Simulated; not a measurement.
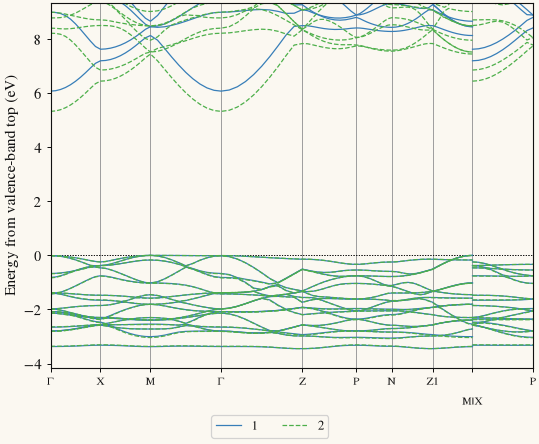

Band structures of SiO₂, space group I4/mmm (No. 139), 12 atoms in the primitive cell (a = 8.944 Å, c = 5.224 Å (tetragonal axes)), by two methods on the same cell. Each is counted from its own valence-band top.

Which curve is which? The methods: LDA, r2SCAN.

Answer. 1 is r2SCAN; 2 is LDA. r2SCAN gives a gap of 6.08 eV along the path and LDA gives a gap of 5.33 eV along the path.

Settings. r2SCAN: built-in PAW, no spin polarisation, no spin-orbit coupling, 6×6×6 k mesh, 500 eV cutoff, Fermi-Dirac smearing of 0.05 eV. LDA: built-in PAW, no spin polarisation, no spin-orbit coupling, 6×6×6 k mesh, 420 eV cutoff, Fermi-Dirac smearing of 0.05 eV.

In reduced coordinates of the cell that was run, X is (0, 0, 0.5), M is (−0.5, 0.5, 0.5), Z is (0.335, 0.335, −0.335), P is (0.25, 0.25, 0.25), N is (0, 0.5, 0) and Z1 is (−0.335, 0.665, 0.335). Bands are joined in order of energy. The PAW data sets were made with another functional. LDA, GGA and most meta-GGA functionals understate gaps. The usual form of SiO2 is α-quartz.

Wall time of the runs with 12 atoms in the input: LDA band structure, 29 s on 4 threads of Arm Neoverse V1; r2SCAN band structure, 71 s on 4 threads of Intel Xeon at 2.5 GHz (Skylake/Cascade Lake). This isn't a like-for-like benchmark. The hosts were shared, so the times are rough. The program was a development build.
